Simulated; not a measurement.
## Electronic structure of HfS in real space

The calculation's input:

```
crystal:
  lattice:
    - [3.3985585975, 0.0, 0.0]
    - [-1.6992792988, 2.9432380817, 0.0]
    - [0.0, 0.0, 3.4511814056]
  atoms:
    - { symbol: Hf, position: [0.0, 0.0, 0.0] }
    - { symbol: S, position: [0.6666666667, 0.3333333333, 0.5] }
basis:
  ecutwfc: 420
kpoints:
  mp_grid: { grid: [12, 12, 12] }
  band_path:
    path:
      - [[0.0, 0.0, 0.0], [0.5, 0.0, 0.0], [0.33333333, 0.33333333, 0.0], [0.0, 0.0, 0.0], [0.0, 0.0, 0.5], [0.5, 0.0, 0.5], [0.33333333, 0.33333333, 0.5], [0.0, 0.0, 0.5]]
      - [[0.5, 0.0, 0.5], [0.5, 0.0, 0.0]]
      - [[0.33333333, 0.33333333, 0.5], [0.33333333, 0.33333333, 0.0]]
    npoints: 14
hamiltonian:
  xc: lda
scf:
  occupations: { method: gaussian, width: 0.1 }
  n_extra_bands: 6
output:
  forces: true
  stress: true
  eigenvalues: true
  populations: true
  dos: { projected: true, de: 0.02, nscf_kmesh: { grid: [18, 18, 18] } }
  bader: true
  write_density: true
  write_potential: true
  elf: true
  volumetric_format: npy
```

Run with:

```sh
dft run input.yaml --threads 1 --pin off --max-ram 2560MiB --backend cpu --events-out ev --progress --plain --runs-dir out
```

Below, planes, directions and counts refer to the conventional cell (a = 3.40 Å, b = 3.40 Å, c = 3.45 Å, α = 90.00°, β = 90.00°, γ = 120.00°).

Space group P-6m2; a cell that goes back to a database of computed crystals (as listed there, or changed since), not necessarily the ambient phase; computed pressure about −9 GPa in this cell.

Method: DFT LDA, scalar-relativistic, plane waves, PAW.

The density is the valence pseudo-density of a PAW calculation; it isn't the true density close to the nuclei.

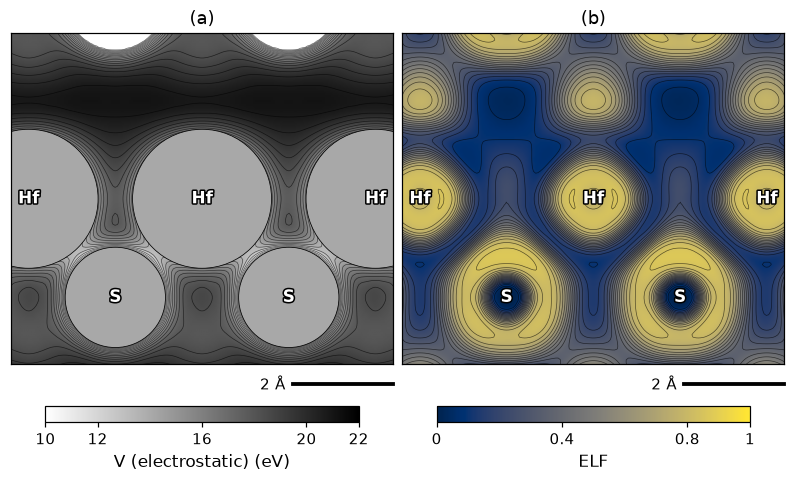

Figure 1. (a) electrostatic potential (local pseudopotential plus Hartree) felt by an electron; (b) electron localisation function on the (110) plane of the conventional cell. Grey discs cover the atomic cores in the potential map.

> Read the bonding off the picture.

The plane passes through Hf and S nuclei. Hf–S (2.61 Å): the ELF peaks at about 0.85 in the valence shell of S, 0.8 Å from its nucleus, and is about 0.30 at the midpoint; no localised pair shows between them. The ELF has a maximum of about 0.80 in the space between the atoms, on no atom or two-centre bond. The features right at Hf lie inside the PAW spheres, where the map follows smoothed inner orbitals and isn't to be read closely. Outside the cores the potential energy rises away from the atoms and is highest about 2.0 Å from the nearest atoms; its zero is arbitrary.

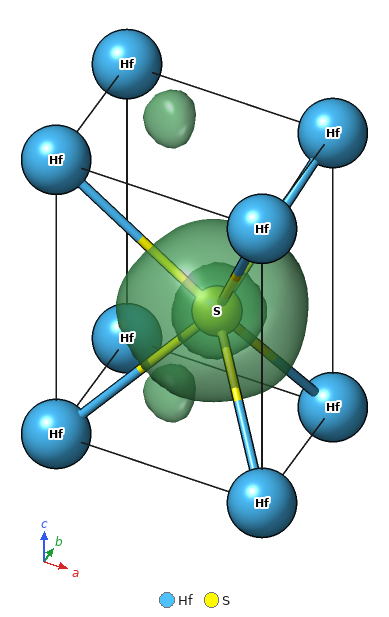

Figure 2. Isosurface of the ELF at 0.7 (green), seen at an oblique angle. Core shells and regions of very low density are left out. Sticks mark near contacts.

> Where are the electrons localised?

At this value the surface marks out one region wrapped around S (its valence shell) and one pocket between the atoms, centred on no nucleus (multi-centre or interstitial), counted in one cell of 2 atoms. Any copies at cell faces, edges or corners count once.

> What Bader charges does the calculation give?

Electrons move from Hf towards S. Bader charges: Hf +1.30 and S −1.30 e.

> Does the calculation make it a metal, or give it a gap?

It is metallic or semimetallic at this level of theory: no gap opens.

The LDA single point behind this (2 atoms in its input) took 21 s on one thread of Intel Xeon 6975P-C (Granite Rapids), with a peak memory of 0.46 GiB. The host was shared, and the program was a development build.
